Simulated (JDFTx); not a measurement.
## BN: single-point calculation (part 2 of 2)

Continued. System: BN (R3m, 2 atoms in the cell). Method: Kohn-Sham DFT of a periodic cell, PBE0, PseudoDojo-SR-PBE-0.5-standard, no spin polarisation (JDFTx 1.7.0 (patched build)); cutoff 1142.88 eV, 3×3×3 k-mesh, fermi-dirac of 0.05 eV. The structure derives from a Materials Project entry. The settings are looser than a standard set-up, so the numbers are not reference values.

Geometry of the input (Å; fractional positions):
```
1.2511  0.7223  3.3729
-1.2511  0.7223  3.3729
0.0000  -1.4447  3.3729
N  0.6672  0.6672  0.6672
B  0.0003  0.0003  0.0003
```

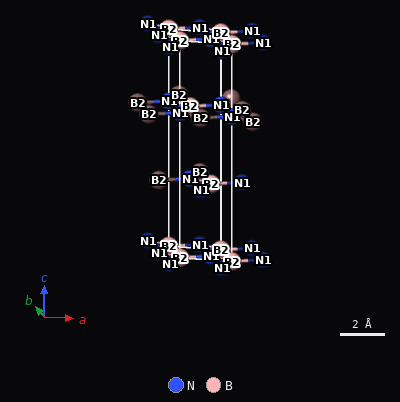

**Figure 1.** The structure (ball-and-stick view of the cell 3 times as large as that of the calculation, set on its symmetry axes, seen slightly off an axis; neighbours outside the cell are drawn fainter; atoms are numbered from 1 in the order of the input). An atom can appear more than once, as a periodic image.

Log, continued:
```
	FillingsUpdate:  mu: +0.300000000  nElectrons: 8.000000
SCF: Cycle:  0   F: -12.860742803499422   dF: -3.395e-03   |Residual|: 2.503e-03   |deigs|: 8.196e-04
	FillingsUpdate:  mu: +0.300000000  nElectrons: 8.000000
SCF: Cycle:  1   F: -12.860675204382321   dF: +6.760e-05   |Residual|: 2.625e-03   |deigs|: 5.002e-04
	FillingsUpdate:  mu: +0.300000000  nElectrons: 8.000000
SCF: Cycle:  2   F: -12.860621428635850   dF: +5.378e-05   |Residual|: 1.773e-03   |deigs|: 7.763e-05
	FillingsUpdate:  mu: +0.300000000  nElectrons: 8.000000
SCF: Cycle:  3   F: -12.860552019767846   dF: +6.941e-05   |Residual|: 1.323e-03   |deigs|: 1.840e-04
	FillingsUpdate:  mu: +0.300000000  nElectrons: 8.000000
SCF: Cycle:  4   F: -12.860557270157463   dF: -5.250e-06   |Residual|: 1.059e-03   |deigs|: 6.308e-05
	FillingsUpdate:  mu: +0.300000000  nElectrons: 8.000000
SCF: Cycle:  5   F: -12.860469500346714   dF: +8.777e-05   |Residual|: 1.064e-03   |deigs|: 3.248e-04
	FillingsUpdate:  mu: +0.300000000  nElectrons: 8.000000
SCF: Cycle:  6   F: -12.860526108978503   dF: -5.661e-05   |Residual|: 5.125e-04   |deigs|: 2.750e-04
	FillingsUpdate:  mu: +0.300000000  nElectrons: 8.000000
SCF: Cycle:  7   F: -12.860475227406848   dF: +5.088e-05   |Residual|: 1.337e-04   |deigs|: 9.621e-05
	FillingsUpdate:  mu: +0.300000000  nElectrons: 8.000000
SCF: Cycle:  8   F: -12.860475816151896   dF: -5.887e-07   |Residual|: 8.508e-05   |deigs|: 3.231e-05
	FillingsUpdate:  mu: +0.300000000  nElectrons: 8.000000
SCF: Cycle:  9   F: -12.860484194143252   dF: -8.378e-06   |Residual|: 1.623e-05   |deigs|: 3.091e-05
	FillingsUpdate:  mu: +0.300000000  nElectrons: 8.000000
SCF: Cycle: 10   F: -12.860484729918255   dF: -5.358e-07   |Residual|: 5.186e-06   |deigs|: 1.432e-06
	FillingsUpdate:  mu: +0.300000000  nElectrons: 8.000000
SCF: Cycle: 11   F: -12.860484626449068   dF: +1.035e-07   |Residual|: 2.443e-06   |deigs|: 8.056e-07
	FillingsUpdate:  mu: +0.300000000  nElectrons: 8.000000
SCF: Cycle: 12   F: -12.860484528593748   dF: +9.786e-08   |Residual|: 5.660e-06   |deigs|: 7.195e-07
	FillingsUpdate:  mu: +0.300000000  nElectrons: 8.000000
SCF: Cycle: 13   F: -12.860484442788204   dF: +8.581e-08   |Residual|: 6.672e-06   |deigs|: 4.136e-08
	FillingsUpdate:  mu: +0.300000000  nElectrons: 8.000000
SCF: Cycle: 14   F: -12.860484334653215   dF: +1.081e-07   |Residual|: 7.588e-06   |deigs|: 1.542e-07
	FillingsUpdate:  mu: +0.300000000  nElectrons: 8.000000
SCF: Cycle: 15   F: -12.860484298030464   dF: +3.662e-08   |Residual|: 7.842e-06   |deigs|: 1.041e-07
	FillingsUpdate:  mu: +0.300000000  nElectrons: 8.000000
SCF: Cycle: 16   F: -12.860484345360337   dF: -4.733e-08   |Residual|: 8.599e-06   |deigs|: 7.804e-08
	FillingsUpdate:  mu: +0.300000000  nElectrons: 8.000000
SCF: Cycle: 17   F: -12.860484340390329   dF: +4.970e-09   |Residual|: 8.309e-06   |deigs|: 9.103e-08
	FillingsUpdate:  mu: +0.300000000  nElectrons: 8.000000
SCF: Cycle: 18   F: -12.860484417968884   dF: -7.758e-08   |Residual|: 7.341e-06   |deigs|: 5.064e-07
	FillingsUpdate:  mu: +0.300000000  nElectrons: 8.000000
SCF: Cycle: 19   F: -12.860484354596098   dF: +6.337e-08   |Residual|: 7.217e-06   |deigs|: 7.931e-08
	FillingsUpdate:  mu: +0.300000000  nElectrons: 8.000000
SCF: Cycle: 20   F: -12.860484300144059   dF: +5.445e-08   |Residual|: 7.366e-06   |deigs|: 1.703e-07
	FillingsUpdate:  mu: +0.300000000  nElectrons: 8.000000
SCF: Cycle: 21   F: -12.860484310872636   dF: -1.073e-08   |Residual|: 7.148e-06   |deigs|: 4.597e-08
	FillingsUpdate:  mu: +0.300000000  nElectrons: 8.000000
SCF: Cycle: 22   F: -12.860484297636207   dF: +1.324e-08   |Residual|: 7.658e-06   |deigs|: 9.466e-08
	FillingsUpdate:  mu: +0.300000000  nElectrons: 8.000000
SCF: Cycle: 23   F: -12.860484899256051   dF: -6.016e-07   |Residual|: 9.042e-07   |deigs|: 7.394e-07
	FillingsUpdate:  mu: +0.300000000  nElectrons: 8.000000
SCF: Cycle: 24   F: -12.860484836883076   dF: +6.237e-08   |Residual|: 3.666e-07   |deigs|: 2.777e-07
	FillingsUpdate:  mu: +0.300000000  nElectrons: 8.000000
SCF: Cycle: 25   F: -12.860484882045416   dF: -4.516e-08   |Residual|: 5.782e-07   |deigs|: 8.255e-08
	FillingsUpdate:  mu: +0.300000000  nElectrons: 8.000000
SCF: Cycle: 26   F: -12.860484856260303   dF: +2.579e-08   |Residual|: 9.937e-08   |deigs|: 3.931e-08
	FillingsUpdate:  mu: +0.300000000  nElectrons: 8.000000
SCF: Cycle: 27   F: -12.860484856576853   dF: -3.166e-10   |Residual|: 3.695e-08   |deigs|: 2.521e-08
SCF: Converged (|Residual|<1.000000e-07 for 2 iters).

	FillingsUpdate:  mu: +0.300000000  nElectrons: 8.000000
VxxLoop: Iter:  2   F: -12.860484856576853   dF: -3.137e-03
Constructing ACE exchange operator ... done.

	FillingsUpdate:  mu: +0.300000000  nElectrons: 8.000000
SCF: Cycle:  0   F: -12.860360854408537   dF: +1.240e-04   |Residual|: 3.444e-04   |deigs|: 1.336e-04
	FillingsUpdate:  mu: +0.300000000  nElectrons: 8.000000
SCF: Cycle:  1   F: -12.860359319581551   dF: +1.535e-06   |Residual|: 3.575e-04   |deigs|: 1.076e-05
	FillingsUpdate:  mu: +0.300000000  nElectrons: 8.000000
SCF: Cycle:  2   F: -12.860361139325384   dF: -1.820e-06   |Residual|: 3.786e-04   |deigs|: 3.400e-06
	FillingsUpdate:  mu: +0.300000000  nElectrons: 8.000000
SCF: Cycle:  3   F: -12.860361201952333   dF: -6.263e-08   |Residual|: 3.808e-04   |deigs|: 2.060e-06
	FillingsUpdate:  mu: +0.300000000  nElectrons: 8.000000
SCF: Cycle:  4   F: -12.860361704974942   dF: -5.030e-07   |Residual|: 3.889e-04   |deigs|: 1.915e-06
	FillingsUpdate:  mu: +0.300000000  nElectrons: 8.000000
SCF: Cycle:  5   F: -12.860361781653207   dF: -7.668e-08   |Residual|: 3.895e-04   |deigs|: 1.860e-06
	FillingsUpdate:  mu: +0.300000000  nElectrons: 8.000000
SCF: Cycle:  6   F: -12.860361865392456   dF: -8.374e-08   |Residual|: 3.909e-04   |deigs|: 1.557e-06
SCF: Converged (|Delta E|<1.000000e-07 for 2 iters).

	FillingsUpdate:  mu: +0.300000000  nElectrons: 8.000000
VxxLoop: Iter:  3   F: -12.860361865392456   dF: +1.230e-04
Constructing ACE exchange operator ... done.

	FillingsUpdate:  mu: +0.300000000  nElectrons: 8.000000
SCF: Cycle:  0   F: -12.860245574204090   dF: +1.163e-04   |Residual|: 2.240e-04   |deigs|: 2.792e-05
	FillingsUpdate:  mu: +0.300000000  nElectrons: 8.000000
SCF: Cycle:  1   F: -12.860319179235667   dF: -7.361e-05   |Residual|: 4.768e-04   |deigs|: 1.861e-04
	FillingsUpdate:  mu: +0.300000000  nElectrons: 8.000000
[... 32 further cycles ...]
SCF: Cycle: 34   F: -12.860272204673356   dF: -2.953e-09   |Residual|: 1.870e-06   |deigs|: 1.852e-09
	FillingsUpdate:  mu: +0.300000000  nElectrons: 8.000000
SCF: Cycle: 35   F: -12.860272207337687   dF: -2.664e-09   |Residual|: 1.905e-06   |deigs|: 4.045e-09
SCF: Converged (|Delta E|<1.000000e-07 for 2 iters).

	FillingsUpdate:  mu: +0.300000000  nElectrons: 8.000000
VxxLoop: Iter:  4   F: -12.860272207337687   dF: +8.966e-05
Constructing ACE exchange operator ... done.

	FillingsUpdate:  mu: +0.300000000  nElectrons: 8.000000
SCF: Cycle:  0   F: -12.860292429118504   dF: -2.022e-05   |Residual|: 2.851e-05   |deigs|: 1.591e-05
	FillingsUpdate:  mu: +0.300000000  nElectrons: 8.000000
SCF: Cycle:  1   F: -12.860292065011146   dF: +3.641e-07   |Residual|: 3.119e-05   |deigs|: 1.494e-06
	FillingsUpdate:  mu: +0.300000000  nElectrons: 8.000000
[... 24 further cycles ...]
SCF: Cycle: 26   F: -12.860295335687733   dF: +8.602e-08   |Residual|: 9.211e-08   |deigs|: 2.738e-07
	FillingsUpdate:  mu: +0.300000000  nElectrons: 8.000000
SCF: Cycle: 27   F: -12.860295343879235   dF: -8.192e-09   |Residual|: 9.952e-08   |deigs|: 8.199e-09
SCF: Converged (|Residual|<1.000000e-07 for 2 iters).

	FillingsUpdate:  mu: +0.300000000  nElectrons: 8.000000
VxxLoop: Iter:  5   F: -12.860295343879235   dF: -2.314e-05
Constructing ACE exchange operator ... done.

	FillingsUpdate:  mu: +0.300000000  nElectrons: 8.000000
SCF: Cycle:  0   F: -12.860298392215311   dF: -3.048e-06   |Residual|: 5.243e-06   |deigs|: 4.266e-06
	FillingsUpdate:  mu: +0.300000000  nElectrons: 8.000000
SCF: Cycle:  1   F: -12.860298395568371   dF: -3.353e-09   |Residual|: 5.047e-06   |deigs|: 3.725e-07
	FillingsUpdate:  mu: +0.300000000  nElectrons: 8.000000
[... 12 further cycles ...]
SCF: Cycle: 14   F: -12.860298826312921   dF: -2.191e-08   |Residual|: 6.378e-07   |deigs|: 1.013e-07
	FillingsUpdate:  mu: +0.300000000  nElectrons: 8.000000
SCF: Cycle: 15   F: -12.860298868358925   dF: -4.205e-08   |Residual|: 3.049e-07   |deigs|: 1.266e-07
SCF: Converged (|Delta E|<1.000000e-07 for 2 iters).

	FillingsUpdate:  mu: +0.300000000  nElectrons: 8.000000
VxxLoop: Iter:  6   F: -12.860298868358925   dF: -3.524e-06
Constructing ACE exchange operator ... done.

	FillingsUpdate:  mu: +0.300000000  nElectrons: 8.000000
SCF: Cycle:  0   F: -12.860299431047602   dF: -5.627e-07   |Residual|: 1.103e-06   |deigs|: 1.238e-06
	FillingsUpdate:  mu: +0.300000000  nElectrons: 8.000000
SCF: Cycle:  1   F: -12.860299525650378   dF: -9.460e-08   |Residual|: 2.270e-07   |deigs|: 2.307e-07
	FillingsUpdate:  mu: +0.300000000  nElectrons: 8.000000
SCF: Cycle:  2   F: -12.860299549373012   dF: -2.372e-08   |Residual|: 3.574e-08   |deigs|: 1.299e-07
SCF: Converged (|Delta E|<1.000000e-07 for 2 iters).

	FillingsUpdate:  mu: +0.300000000  nElectrons: 8.000000
VxxLoop: Iter:  7   F: -12.860299549373012   dF: -6.810e-07
Constructing ACE exchange operator ... done.

	FillingsUpdate:  mu: +0.300000000  nElectrons: 8.000000
SCF: Cycle:  0   F: -12.860299647013957   dF: -9.764e-08   |Residual|: 2.444e-07   |deigs|: 2.145e-07
	FillingsUpdate:  mu: +0.300000000  nElectrons: 8.000000
SCF: Cycle:  1   F: -12.860299678080407   dF: -3.107e-08   |Residual|: 5.712e-08   |deigs|: 1.175e-07
SCF: Converged (|Delta E|<1.000000e-07 for 2 iters).

	FillingsUpdate:  mu: +0.300000000  nElectrons: 8.000000
VxxLoop: Iter:  8   F: -12.860299678080407   dF: -1.287e-07
Constructing ACE exchange operator ... done.

	FillingsUpdate:  mu: +0.300000000  nElectrons: 8.000000
SCF: Cycle:  0   F: -12.860299684962218   dF: -6.882e-09   |Residual|: 8.758e-08   |deigs|: 1.156e-07
	FillingsUpdate:  mu: +0.300000000  nElectrons: 8.000000
SCF: Cycle:  1   F: -12.860299692834671   dF: -7.872e-09   |Residual|: 1.555e-08   |deigs|: 9.297e-08
SCF: Converged (|Delta E|<1.000000e-07 for 2 iters).

	FillingsUpdate:  mu: +0.300000000  nElectrons: 8.000000
VxxLoop: Iter:  9   F: -12.860299692834671   dF: -1.475e-08
Setting wave functions to eigenvectors of Hamiltonian
Converging empty states (this may take a while): |deigs|: 9.669e-07
Computing exact exchange ... done.

# Stress tensor in Cartesian coordinates [Eh/a0^3]:
[  0.000149551            0            0  ]
[            0  0.000149551            0  ]
[            0            0 -6.50032e-05  ]

# Ionic positions in lattice coordinates:
ion N   0.667238200000000   0.667238200000000   0.667238200000000 1
ion B   0.000328800000000   0.000328800000000   0.000328800000000 1

# Forces in Cartesian coordinates:
force N   0.000000000000000  -0.000000000000000  -0.000053747228249 1
force B  -0.000000000000000  -0.000000000000000   0.000053703720068 1

# Energy components:
   Eewald =       -9.0103824378960287
       EH =        4.2167540410997812
     Eloc =      -12.4983847411333819
      Enl =       -1.0422960508902062
      Exc =       -2.7431539424582296
 Exc_core =        0.3017783269235825
      EXX =       -1.3524243739219295
       KE =        9.2678094854417434
-------------------------------------
     Etot =      -12.8602996928346709

IonicMinimize: Iter:   0  F: -12.860299692834671  |grad|_K:  3.102e-05
IonicMinimize: Converged (|grad|_K<1.000000e-04).

#--- Lowdin population analysis ---
# oxidation-state N -0.445
# oxidation-state B +0.501

Dumping 'run.eigStats' ...
	eMin: -0.664987 at state 0 ( [ +0.000000 +0.000000 +0.000000 ] spin 0 )
	HOMO: +0.098094 at state 3 ( [ +0.000000 +0.333333 -0.333333 ] spin 0 )
	mu  : +0.300000
	LUMO: +0.399869 at state 0 ( [ +0.000000 +0.000000 +0.000000 ] spin 0 )
	eMax: +0.971931 at state 1 ( [ +0.000000 +0.000000 +0.333333 ] spin 0 )
	HOMO-LUMO gap: +0.301775
	Optical gap  : +0.303456 at state 3 ( [ +0.000000 +0.333333 -0.333333 ] spin 0 )
Done!
```

Summary:

| quantity | value |
| --- | --- |
| outcome | converged |
| space group (tolerance 0.01 Å) | R3m (160) |
| electrons treated | 8 |
| free energy | −349.9466 eV |
| gap on the k-point mesh | 8.21 eV |
| pressure | −2.30 GPa |
| largest force (length of the vector) | 0.003 eV/Å |

Settings noted for this run: exact_exchange_share set to 0.4. The settings depart from the standard set-up of this series, which can bear on the numbers. Points of doubt noted for this run: coarse mesh. The mesh needn't hold the band edges, so the true gap of this method can differ.

Hardware used: one thread of Intel Xeon 6975P-C (Granite Rapids). The host was shared with other jobs.
